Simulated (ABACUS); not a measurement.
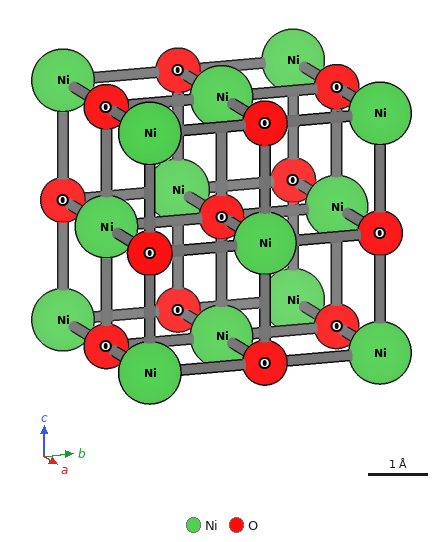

*The structure (ball-and-stick view of the cell 4 times as large as that of the calculation, set on its symmetry axes, seen slightly off an axis).*

Near neighbours in the crystal (not all of them lie inside the picture): Ni has 6 O at 2.09 Å; O has 6 Ni at 2.09 Å.

**Electronic-structure run of NiO (part 1 of 2)**

- system: NiO (2 atoms in the cell)
- method: Kohn-Sham DFT of a periodic cell, SOGGA, PseudoDojo NC SR 0.5 PBE standard, spin-polarised (ABACUS 3.10.1)

The structure derives from an entry of the Crystallography Open Database.

### Input file
```
INPUT_PARAMETERS
suffix              NiO
calculation         scf
basis_type          pw
pseudo_dir          ./
symmetry            1
dft_functional      GGA_X_SOGGA+GGA_C_PBE
ecutwfc             98
pseudo_rcut         10
nspin               2
nbands              23
ks_solver           dav
smearing_method     fd
smearing_sigma      0.00367493
scf_thr             1e-08
scf_nmax            100
mixing_type         broyden
mixing_beta         0.4
cal_force           1
cal_stress          1
out_chg             1
out_pot             2
out_elf             1
```

### File STRU
```
ATOMIC_SPECIES
Ni 58.6934 Ni.upf
O 15.9990 O.upf

LATTICE_CONSTANT
1.8897261246

LATTICE_VECTORS
0.0000000000 2.0859016414 2.0859016414
2.0859016414 0.0000000000 2.0859016414
2.0859016414 2.0859016414 0.0000000000

ATOMIC_POSITIONS
Direct

Ni
0.0
1
0.0000000000 0.0000000000 0.0000000000 1 1 1 mag 1

O
0.0
1
0.5000000000 0.5000000000 0.5000000000 1 1 1 mag 0
```

### File KPT
```
K_POINTS
0
Gamma
9 9 9 0 0 0
```

Run on 4 threads of Intel Xeon (Sapphire Rapids), 16 GiB of memory available, shared host.

Command:
```bash
OMP_NUM_THREADS=1 mpirun -np 4 abacus > log
```

### Log
```
ABACUS v3.10.1

               Atomic-orbital Based Ab-initio Computation at UStc

 ------------------------------------------------------------------------------------

 READING GENERAL INFORMATION
                           global_out_dir = OUT.NiO/
                           global_in_card = INPUT
                               pseudo_dir = ./
                              orbital_dir =
                                    DSIZE = 4
                                    GSIZE = 1

 READING UNITCELL INFORMATION
                                    ntype = 2
                  lattice constant (Bohr) = 1.88973
              lattice constant (Angstrom) = 1

 READING ATOM TYPE 1
                               atom label = Ni
                      L=0, number of zeta = 1
                      L=1, number of zeta = 1
                      L=2, number of zeta = 1
             number of atom for this type = 1
               magnetization of element 1 = 1

 READING ATOM TYPE 2
                               atom label = O
                      L=0, number of zeta = 1
                      L=1, number of zeta = 1
                      L=2, number of zeta = 1
             number of atom for this type = 1
               magnetization of element 2 = 0

                        TOTAL ATOM NUMBER = 2
DIRECT COORDINATES
    atom                   x                   y                   z     mag                  vx                  vy                  vz
taud_Ni1            0.0000000000        0.0000000000        0.0000000000  1.0000        0.0000000000        0.0000000000        0.0000000000
taud_O1            0.5000000000        0.5000000000        0.5000000000  0.0000        0.0000000000        0.0000000000        0.0000000000

                          Volume (Bohr^3) = 122.492
                             Volume (A^3) = 18.1514

 Lattice vectors: (Cartesian coordinate: in unit of a_0)
                   +0             +2.0859             +2.0859
              +2.0859                  +0             +2.0859
              +2.0859             +2.0859                  +0
 Reciprocal vectors: (Cartesian coordinate: in unit of 2 pi/a_0)
            -0.239704           +0.239704           +0.239704
            +0.239704           -0.239704           +0.239704
            +0.239704           +0.239704           -0.239704
 The esolver type has been set to : ksdft_pw

                PAO radial cut off (Bohr) = 10

 Read in pseudopotential file is Ni.upf
                     pseudopotential type = NC
          exchange-correlation functional = PBE
                 nonlocal core correction = 1
                        valence electrons = 18
                                     lmax = 2
                           number of zeta = 4
                     number of projectors = 6
                           L of projector = 0
                           L of projector = 0
                           L of projector = 1
                           L of projector = 1
                           L of projector = 2
                           L of projector = 2
 XC functional updated to : GGA_X_SOGGA+GGA_C_PBE
          exchange-correlation functional = GGA_X_SOGGA+GGA_C_PBE
                PAO radial cut off (Bohr) = 10

 Read in pseudopotential file is O.upf
                     pseudopotential type = NC
          exchange-correlation functional = PBE
                 nonlocal core correction = 1
                        valence electrons = 6
                                     lmax = 2
                           number of zeta = 2
                     number of projectors = 5
                           L of projector = 0
                           L of projector = 0
                           L of projector = 1
                           L of projector = 1
                           L of projector = 2
 XC functional updated to : GGA_X_SOGGA+GGA_C_PBE
          exchange-correlation functional = GGA_X_SOGGA+GGA_C_PBE
     initial pseudo atomic orbital number = 14
 The readin total magnetization is 1

 SETUP THE ELECTRONS NUMBER
            electron number of element Ni = 18
      total electron number of element Ni = 18
             electron number of element O = 6
       total electron number of element O = 6
            AUTOSET number of electrons:  = 24
                           occupied bands = 12
                                   NBANDS = 23
                                   NLOCAL = 18

%%%%%%%%%%%%%%%%%%%%%%%%%%%%%%%%%%%%%%%%%%%%%%%%%%%%%%%%%%%%%%%%%%%%%%%%%%%%%%%%%%%%%%%%%%%%%%%%%%%%%%%%%%
 Warning: the number of valence electrons in pseudopotential > 10 for Ni: [Ar] 3d8 4s2
 Pseudopotentials with additional electrons can yield (more) accurate outcomes, but may be less efficient.
 If you're confident that your chosen pseudopotential is appropriate, you can safely ignore this warning.
%%%%%%%%%%%%%%%%%%%%%%%%%%%%%%%%%%%%%%%%%%%%%%%%%%%%%%%%%%%%%%%%%%%%%%%%%%%%%%%%%%%%%%%%%%%%%%%%%%%%%%%%%%

 SETUP THE PLANE WAVE BASIS
 energy cutoff for charge/potential (unit:Ry) = 392
            fft grid for charge/potential = [ 36, 36, 36 ]
                        fft grid division = [ 1, 1, 1 ]
        big fft grid for charge/potential = [ 36, 36, 36 ]
                                     nbxx = 11664
                                     nrxx = 11664

 SETUP PLANE WAVES FOR CHARGE/POTENTIAL
                    number of plane waves = 16145
                         number of sticks = 847

 PARALLEL PW FOR CHARGE/POTENTIAL
     PROC   COLUMNS(POT)             PW
        1            211           4035
        2            212           4037
        3            212           4036
        4            212           4037
 --------------- sum -------------------
        4            847          16145
                            number of |g| = 207
                                  max |g| = 35.3943
                                  min |g| = 0.172375

----------- Double Check Mixing Parameters Begin ------------
mixing_type: broyden
mixing_beta: 0.4
mixing_gg0: 1
mixing_gg0_min: 0.1
mixing_beta_mag: 1.6
mixing_gg0_mag: 0
mixing_ndim: 8
----------- Double Check Mixing Parameters End ------------

 LATTICE VECTORS: (CARTESIAN COORDINATE: IN UNIT OF A0)
                   +0             +2.0859             +2.0859
              +2.0859                  +0             +2.0859
              +2.0859             +2.0859                  +0
                       right hand lattice = 1
                                   NORM_A = 2.94991
                                   NORM_B = 2.94991
                                   NORM_C = 2.94991
                           ALPHA (DEGREE) = 60
                           BETA  (DEGREE) = 60
                           GAMMA (DEGREE) = 60

 The lattice vectors have been changed (STRU_SIMPLE.cif)

(for optimal symmetric configuration:)
                             BRAVAIS TYPE = 3
                     BRAVAIS LATTICE NAME = 03. Cubic F (face-centered)
                                    ibrav = 3
                                    IBRAV = 3
                                  BRAVAIS = FACE CENTERED CUBIC
                       LATTICE CONSTANT A = 4.1718
Original cell was already a primitive cell.
                        ROTATION MATRICES = 48
              PURE POINT GROUP OPERATIONS = 48
                   SPACE GROUP OPERATIONS = 48
                              POINT GROUP = O_h
               POINT GROUP IN SPACE GROUP = O_h

 SETUP K-POINTS
                                    nspin = 2
                   Input type of k points = Monkhorst-Pack(Gamma)
                                   nkstot = 729
                       right hand lattice = 1
(for reciprocal lattice: )
                             BRAVAIS TYPE = 2
                     BRAVAIS LATTICE NAME = 02. Cubic I (body-centered)
                                    ibrav = 2
                       right hand lattice = 1
(for k-lattice: )
                             BRAVAIS TYPE = 2
                     BRAVAIS LATTICE NAME = 02. Cubic I (body-centered)
                                    ibrav = 2
                       right hand lattice = 1
                        ROTATION MATRICES = 48
                               nkstot_ibz = 35
K-POINTS REDUCTION ACCORDING TO SYMMETRY
     IBZ    DIRECT_X    DIRECT_Y    DIRECT_Z  WEIGHT  ibz2bz
       1  0.00000000  0.00000000  0.00000000  0.0014       0
       2  0.11111111  0.11111111  0.11111111  0.0110       1
       3  0.22222222  0.22222222  0.22222222  0.0110       2
       4  0.33333333  0.33333333  0.33333333  0.0110       3
       5  0.44444444  0.44444444  0.44444444  0.0110       4
       6  0.11111111  0.11111111  0.00000000  0.0082      10
       7  0.22222222  0.22222222  0.11111111  0.0329      11
       8  0.33333333  0.33333333  0.22222222  0.0329      12
       9  0.44444444  0.44444444  0.33333333  0.0329      13
      10 -0.44444444  0.44444444  0.44444444  0.0329      14
      11  0.44444444  0.33333333  0.33333333  0.0329      15
      12  0.22222222  0.22222222  0.33333333  0.0329      16
      13  0.22222222  0.11111111  0.11111111  0.0165      17
      14  0.22222222  0.22222222  0.00000000  0.0082      20
      15  0.33333333  0.11111111  0.33333333  0.0329      21
      16  0.44444444  0.44444444  0.22222222  0.0329      22
      17 -0.33333333  0.44444444  0.44444444  0.0329      23
      18 -0.44444444  0.33333333  0.33333333  0.0329      24
      19  0.44444444  0.22222222  0.22222222  0.0165      25
      20  0.33333333  0.33333333  0.00000000  0.0082      30
      21  0.44444444  0.44444444  0.11111111  0.0329      31
      22 -0.22222222  0.44444444  0.44444444  0.0329      32
      23 -0.33333333  0.33333333  0.33333333  0.0165      33
      24  0.44444444  0.44444444  0.00000000  0.0082      40
      25 -0.11111111  0.44444444  0.44444444  0.0165      41
      26  0.33333333  0.11111111  0.22222222  0.0329     102
      27  0.44444444  0.33333333  0.22222222  0.0658     103
      28 -0.44444444  0.44444444  0.33333333  0.0658     104
      29  0.44444444  0.33333333  0.11111111  0.0329     112
      30 -0.44444444  0.44444444  0.22222222  0.0658     113
[... 5 further k points ...]

                               nkstot now = 35
[... K-POINTS DIRECT COORDINATES: 35 rows ...]

           k-point number in this process = 35
       minimum distributed K point number = 35
[... stars of the k points ...]
                             nks(nspin=2) = 70
                          nkstot(nspin=2) = 70

[... K-POINTS CARTESIAN COORDINATES: 70 rows ...]

[... K-POINTS DIRECT COORDINATES: 70 rows ...]

 SETUP PLANE WAVES FOR WAVE FUNCTIONS
     energy cutoff for wavefunc (unit:Ry) = 98
              fft grid for wave functions = [ 36, 36, 36 ]
                    number of plane waves = 2741
                         number of sticks = 253

 PARALLEL PW FOR WAVE FUNCTIONS
     PROC   COLUMNS(POT)             PW
        1             64            688
        2             63            684
        3             63            685
        4             63            684
 --------------- sum -------------------
        4            253           2741

 SETUP NONLOCAL PSEUDOPOTENTIALS IN PLANE WAVE BASIS
 Ni non-local projectors:
 projector 1 L=0
 projector 2 L=0
 projector 3 L=1
 projector 4 L=1
 projector 5 L=2
 projector 6 L=2
 O non-local projectors:
 projector 1 L=0
 projector 2 L=0
 projector 3 L=1
 projector 4 L=1
 projector 5 L=2
      TOTAL NUMBER OF NONLOCAL PROJECTORS = 31

 Init Non-Local PseudoPotential table :
 Init Non-Local-Pseudopotential done.

                                     npwx = 511

 Make real space PAO into reciprocal space.
       max mesh points in Pseudopotential = 1001
     dq(describe PAO in reciprocal space) = 0.01
                                    max q = 1192

 number of pseudo atomic orbitals for Ni is 4
WARNING: norm of atomic wavefunction # 4 of atomic type Ni is 0.999945, renormalized

 number of pseudo atomic orbitals for O is 2

 -------------------------------------------
 SELF-CONSISTENT
 -------------------------------------------
                                 init_chg = atomic

 PW ALGORITHM --------------- ION=   1  ELEC=   1--------------------------------
 Notice: Threshold on eigenvalues was too large.
 hsover_error=0.24 > DRHO=0.104176
 Origin diag ethr = 0.01
 New diag ethr = 0.000434069
          total magnetism (Bohr mag/cell) = 0.828657
       absolute magnetism (Bohr mag/cell) = 0.828722
                        nelec for spin up = 12.4143
                      nelec for spin down = 11.5857

 Density error is 0.103748456472
                          Error Threshold = 0.000434068699308
----------------------------------------------------------
     Energy           Rydberg                 eV
----------------------------------------------------------
 E_KohnSham     -367.7527271504      -5003.5325442852
 E_Harris       -366.5084471796      -4986.6032467743
 E_Fermi        1.0320404828         14.0416311330
----------------------------------------------------------

 PW ALGORITHM --------------- ION=   1  ELEC=   2--------------------------------
          total magnetism (Bohr mag/cell) = 0.938110705564
       absolute magnetism (Bohr mag/cell) = 0.93939455027
                        nelec for spin up = 12.4690553528
                      nelec for spin down = 11.5309446472

 Density error is 0.0226577938865
                          Error Threshold = 0.000432285235301
----------------------------------------------------------
     Energy           Rydberg                 eV
----------------------------------------------------------
 E_KohnSham     -367.7629209064      -5003.6712374499
 E_Harris       -366.1718202169      -4982.0232019814
 E_Fermi        1.0545322490         14.3476473105
----------------------------------------------------------

 PW ALGORITHM --------------- ION=   1  ELEC=   3--------------------------------
          total magnetism (Bohr mag/cell) = 1.06145939365
       absolute magnetism (Bohr mag/cell) = 1.06266674118
                        nelec for spin up = 12.5307296968
                      nelec for spin down = 11.4692703032

 Density error is 0.0100693933395
                          Error Threshold = 9.4407474527e-05
----------------------------------------------------------
     Energy           Rydberg                 eV
----------------------------------------------------------
 E_KohnSham     -367.7645096708      -5003.6928536986
 E_Harris       -368.3378667095      -5011.4937764133
 E_Fermi        1.0790975549         14.6818754451
----------------------------------------------------------

 PW ALGORITHM --------------- ION=   1  ELEC=   4--------------------------------
          total magnetism (Bohr mag/cell) = 1.17664672113
       absolute magnetism (Bohr mag/cell) = 1.17916056071
                        nelec for spin up = 12.5883233606
                      nelec for spin down = 11.4116766394

 Density error is 0.0011132447142
                          Error Threshold = 4.19558055813e-05
----------------------------------------------------------
     Energy           Rydberg                 eV
----------------------------------------------------------
 E_KohnSham     -367.7655377796      -5003.7068418373
 E_Harris       -367.7639428271      -5003.6851413947
 E_Fermi        1.0771378178         14.6552118537
----------------------------------------------------------

 PW ALGORITHM --------------- ION=   1  ELEC=   5--------------------------------
          total magnetism (Bohr mag/cell) = 1.32552917048
       absolute magnetism (Bohr mag/cell) = 1.32979520281
                        nelec for spin up = 12.6627645852
                      nelec for spin down = 11.3372354148

 Density error is 0.000487757061721
                          Error Threshold = 4.63851964249e-06
----------------------------------------------------------
     Energy           Rydberg                 eV
----------------------------------------------------------
 E_KohnSham     -367.7661276716      -5003.7148677294
 E_Harris       -367.9253305113      -5005.8809334873
 E_Fermi        1.0775978682         14.6614711597
----------------------------------------------------------
```
